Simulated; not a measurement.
# TaN: what the fields show

The calculation's input:

```
crystal:
  lattice:
    - [3.1329737153, 0.0, 0.0]
    - [-1.5664868577, 2.7132348268, 0.0]
    - [0.0, 0.0, 6.0875059829]
  atoms:
    - { symbol: Ta, position: [0.3333333333, 0.6666666667, 0.0314229063] }
    - { symbol: Ta, position: [0.6666666667, 0.3333333333, 0.5314229063] }
    - { symbol: "N", position: [0.3333333333, 0.6666666667, 0.3535770937] }
    - { symbol: "N", position: [0.6666666667, 0.3333333333, 0.8535770937] }
basis:
  ecutwfc: 500
kpoints:
  mp_grid: { grid: [12, 12, 6] }
hamiltonian:
  xc: r2scan
scf:
  occupations: { method: gaussian, width: 0.01 }
output:
  forces: true
  stress: true
  eigenvalues: true
  write_density: true
  write_potential: true
  elf: true
  volumetric_format: npy
relax:
  adjacent_minimum: "off"
  f_tol: 0.005
  max_steps: 80
  cell: { stress_tol: 0.05 }
```

Run with:

```sh
dft run input.yaml --threads 1 --pin off --max-ram 2560MiB --backend cpu --events-out ev --progress --plain --runs-dir out
```

Below, planes, directions and counts refer to the conventional cell (a = 3.13 Å, b = 3.13 Å, c = 6.09 Å, α = 90.00°, β = 90.00°, γ = 120.00°).

The fields are those of the relaxed geometry.

Space group P6₃mc.

Theory: DFT r2SCAN, scalar-relativistic, plane waves, PAW.

In a PAW calculation such maps are meaningful between the atoms, not at the nuclei.

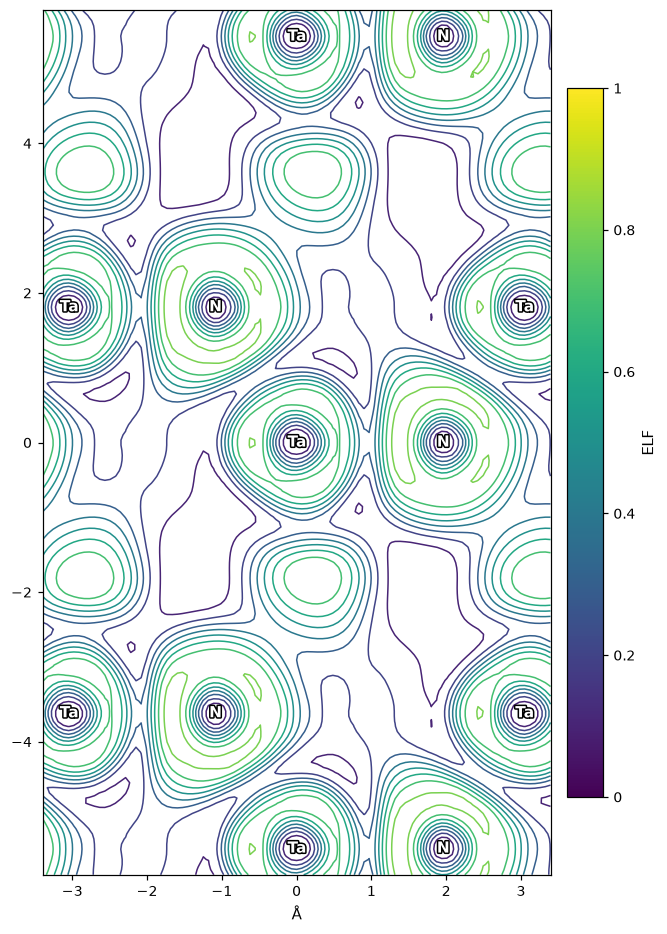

Figure 1. Electron localisation function on the (110) plane of the conventional cell.

Q: Describe what can be read from this map.

A:
- Atoms in the plane: Ta and N.
- Ta–N (1.96 Å): the ELF peaks at about 0.85 in the valence shell of N, 0.6 Å from its nucleus, and drops to about 0.30 between the two atoms.
- Ta–N (2.11 Å): the ELF peaks at about 0.80 in the valence shell of N, 0.6 Å from its nucleus, and drops to about 0.25 between the two atoms; no shared electron pair shows on this line.
- The ELF has a maximum of about 0.80 in the space between the atoms, on no atom or two-centre bond.
- The features right at Ta lie inside the PAW spheres, where the map follows smoothed inner orbitals and isn't to be read closely.

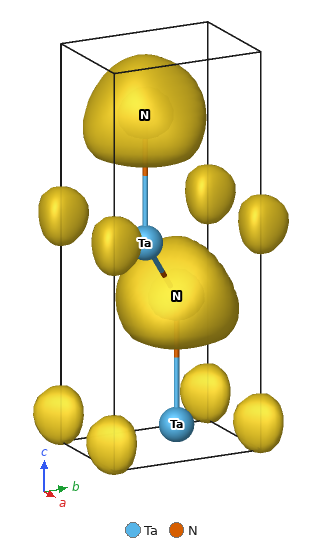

Figure 2. Isosurface of the ELF at 0.65 (yellow), seen slightly off an axis. Core shells and regions of very low density are left out. Sticks mark near contacts.

Q: Describe the localisation domains.

A: The surface consists of two regions wrapped around N (the valence shell of each) and two pockets between the atoms, centred on no nucleus (multi-centre or interstitial), counted in one cell of 4 atoms. Regions shared between cells count once.

Q: Metal or insulator at this level of theory?

A: It has no gap at the Fermi level in this calculation; for some compounds with open d or f shells that is a failure of the functional, or of the magnetic order tried, and not a property.

Run time: a run of the r2SCAN cell relaxation behind this (4 atoms in its input) took 22 s of wall time on one thread of AMD EPYC 9R45 (Zen 5), with a peak memory of 0.6 GiB. The host was shared, so the time is rough. The program was a development build.
